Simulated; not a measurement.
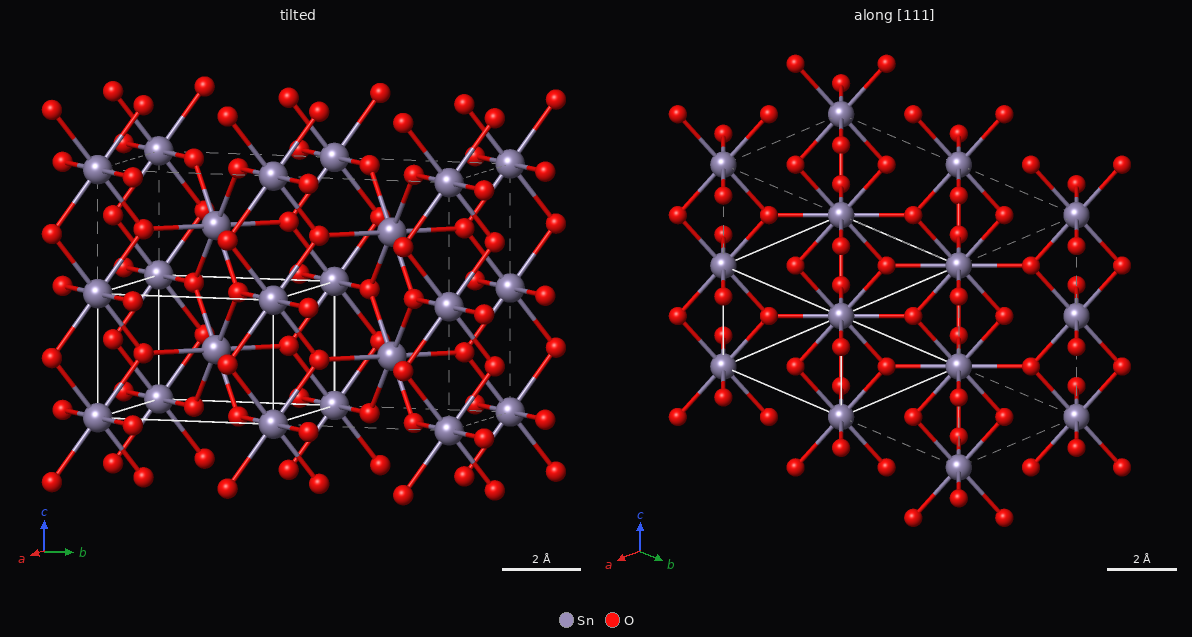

An orthographic ball-and-stick view of the structure, slightly off an axis and along [111]. A block of 1×2×2 cells is shown, with one conventional unit cell in solid outline. Some atoms of the next cells are drawn as well. Cell: a = 4.827 Å, b = 4.827 Å, c = 3.238 Å, α = 90.00°, β = 90.00°, γ = 90.00°.

- The stoichiometry is SnO$_{2}$.
- The lattice is primitive tetragonal and the space group P4_2/mnm (No. 136).
- Structure type: rutile.
- Cell content 2 Sn, 4 O; Z = 2.
- Each Sn has six O in a distorted octahedral arrangement at about 2.1 Å. The neighbours of O are three Sn at about 2.1 Å.
- The bonds build a three-dimensional framework.

Origin of the cell: a structure listed in the Materials Project. Earlier steps of the study, as a rule a relaxation of our own, may have changed the cell and positions, so they can lie some per cent off the listed ones. The program was used for an electronic-structure calculation on it.

The run behind this (6 atoms in its input) took 2.2 s of wall time on 8 threads of Arm Neoverse V1, with a peak memory of 0.49 GiB. The host was shared with other jobs. The program was a development build.
